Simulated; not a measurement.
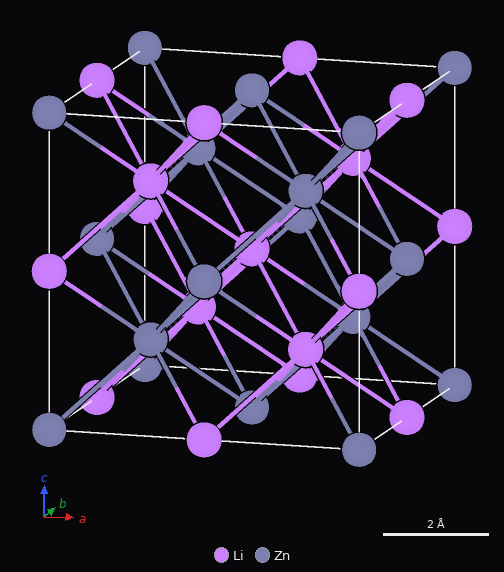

Starting structure of a crystal of LiZn (built on the database_227 type). A ball-and-stick model of the conventional cell (4 times the calculation's cell), seen slightly off an axis. Lengths and directions refer to the drawn axes.

Case: structure reported for this formula (Fd-3m, No. 227).

The calculation used DFT PBE, scalar-relativistic, plane waves, PAW.

Input
```yaml
crystal:
  lattice:
    - [0.0, 3.111, 3.111]
    - [3.111, 0.0, 3.111]
    - [3.111, 3.111, 0.0]
  atoms:
    - { symbol: Li, position: [0.5, 0.5, 0.5] }
    - { symbol: Li, position: [0.75, 0.75, 0.75] }
    - { symbol: Zn, position: [0.0, 0.0, 0.0] }
    - { symbol: Zn, position: [0.25, 0.25, 0.25] }
basis:
  ecutwfc: 420
kpoints:
  mp_grid: { grid: [14, 14, 14] }
hamiltonian:
  xc: pbe
scf:
  occupations: { method: gaussian, width: 0.1 }
output:
  forces: true
  stress: true
  eigenvalues: true
relax:
  adjacent_minimum: "off"
  f_tol: 0.01
  max_steps: 80
  cell: { stress_tol: 0.05 }
```

Command:
```bash
dft run input.yaml --threads 1 --pin off --max-ram 2560MiB --backend cpu --events-out ev --progress --plain --runs-dir out
```

### Where does the relaxation end?

No atom moves by more than 0.005 Å relative to the cell. The volume changes by −2.9 %, with a = b = c 6.222 → 6.162 Å (−1.0 %). Near-neighbour distances that change, for instance: Li1–Zn4 2.694 → 2.668 Å, Zn3–Zn4 2.694 → 2.668 Å, Li1–Li2 2.694 → 2.668 Å. The space group stays Fd-3m (No. 227). Over 2 accepted moves (3 points after the start) the energy falls by 1.6 meV per atom. All forces vanish by symmetry, so only the cell relaxes. Pressure: −1.14 GPa at the start and 0.01 GPa at the end. At 1 point the geometry stayed and the basis and grid were re-selected for the new cell (energy shift of 0.1 meV per atom at most each time).

After the run, drawn alike:

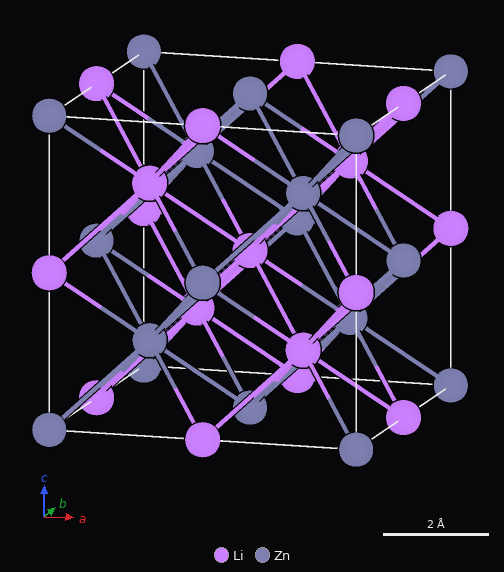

Timing: the PBE cell relaxation behind this (4 atoms in its input) needed 36 s of wall time on one thread of Arm Neoverse V1, with a peak memory of 0.4 GiB. The host was shared, so the time is rough. The program was a development build.
